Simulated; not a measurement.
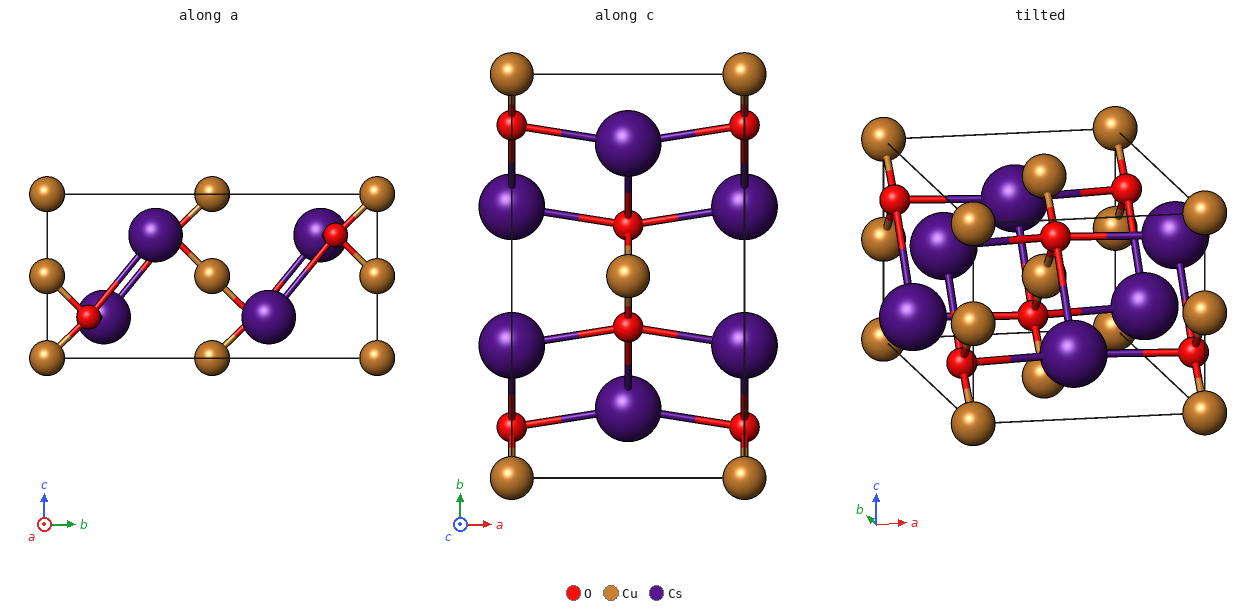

Crystal structure, ball-and-stick style, seen along the a axis, along the c axis and slightly off an axis. Lines trace the edges of the conventional unit cell.

Explain the picture.

Chemical formula CsCuO. The space group is Cmcm (No. 63); the lattice is base-centred orthorhombic. Cell content 4 Cs, 4 Cu, 4 O; Z = 4. O is coordinated by four Cs and two Cu in a distorted octahedral arrangement. The Cu atoms are each bonded to two O in a linear arrangement. Cs is coordinated by four O. Some metal-metal contacts may not be counted. With all bonds counted the structure is a three-dimensional framework. Leaving out the bonds to Cs, what remains is CuO chains along [001].

About the cell: it is a structure as deposited in the Crystallography Open Database, scaled to 103.1 % of the listed volume, and it is unrelaxed. The program was used for an electronic-structure calculation on it.

At this level of theory the cell isn't at rest (forces up to 0.6 eV/Å), so its distances can differ from those at equilibrium, the more so the softer the solid.

Time and hardware: the run behind this (6 atoms in its input) needed 67 s of wall time on one thread (processor not recorded). The program was a development build.
